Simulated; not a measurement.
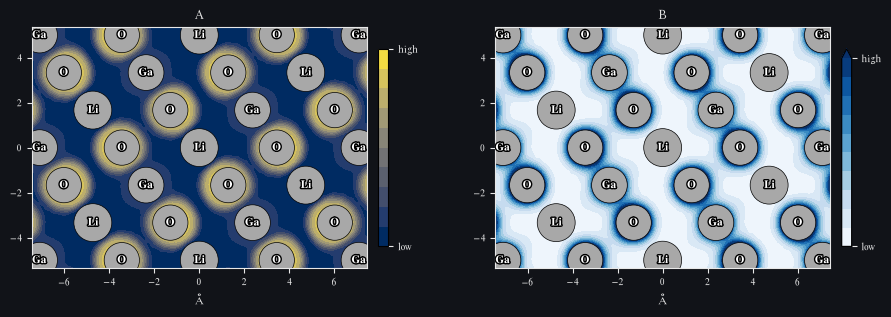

LiGaO₂: 2 fields on the (110) plane of the conventional cell, with unlabelled colour scales. Grey discs cover the atomic cores.

Space group R-3m; changed on purpose from its base cell (volume × 0.97, shape and atoms relaxed); computed pressure about 4 GPa in this cell.

Level of theory: DFT r2SCAN, scalar-relativistic, plane waves, PAW.

**Which field does each panel show? The fields are: electron localisation function and valence pseudo-density.**

Panel A: electron localisation function. Panel B: valence pseudo-density. From the grid: Ga–O (1.98 Å): ρ at the midpoint is about 0.62 e/Å³; the ELF peaks at about 0.80 in the valence shell of O, 0.6 Å from its nucleus, and is about 0.30 at the midpoint. Li–O (2.11 Å): ρ is about 0.26 e/Å³ halfway; the ELF peaks at about 0.85 in the valence shell of O, 0.6 Å from its nucleus, and falls to about 0 next to Li (a closed-shell, largely ionic contact).

Run time: the r2SCAN fixed-volume relaxation behind this (4 atoms in its input) needed 32 s (wall time) on one thread of Arm Neoverse V2. The host was shared, and the program was a development build.
